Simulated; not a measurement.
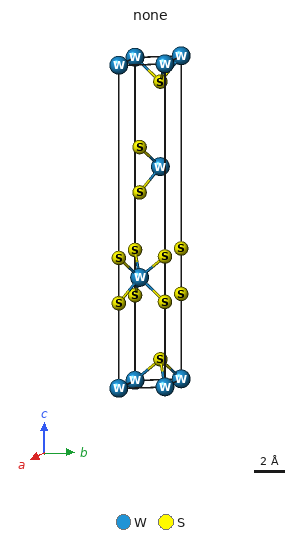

Crystalline WS2 (set up in R3m), relaxed (cell and atoms) with several dispersion corrections. The picture shows the result with none. A ball-and-stick model of the conventional cell (3 times the calculation's cell), seen slightly off an axis. Lengths and directions refer to the drawn axes.

Computed with an electronic-structure code: PBE, built-in PAW. Set-up: plane-wave cutoff 420 eV; k-point mesh 10 × 10 × 10; occupations fermi-dirac; smearing width 0.05 eV; no spin polarisation; cell and atoms relaxed; force threshold 0.01 eV/Å.

```csv
dispersion correction,volume (Å³/atom),a (Å),c (Å)
none,21.882,3.188,22.376
D3(BJ)-ATM,17.601,3.162,18.300
D4,?,?,?
D3(BJ),17.387,3.157,18.125
```

> Fill in the missing row.

With D4 the volume falls between D3(BJ) (17.387) and D3(BJ)-ATM (17.601). The calculation gives 17.495 Å³/atom (a = 3.159 Å, c = 18.223 Å). In order of volume: D3(BJ) < D4 < D3(BJ)-ATM < none; the spread is 25.9 %.

Whether another phase lies lower wasn't checked.

Cost: 4 timed runs behind this (inputs of 3 atoms) took 31 s to 1.9 min of wall time each, on 2 threads of Arm Neoverse V2. Among them: PBE+D4 cell relaxation, 31 s; PBE+D3(BJ) cell relaxation, 37 s; PBE cell relaxation, 1.9 min. Each time covers all that its run computed. The hosts were shared, and the program was a development build.
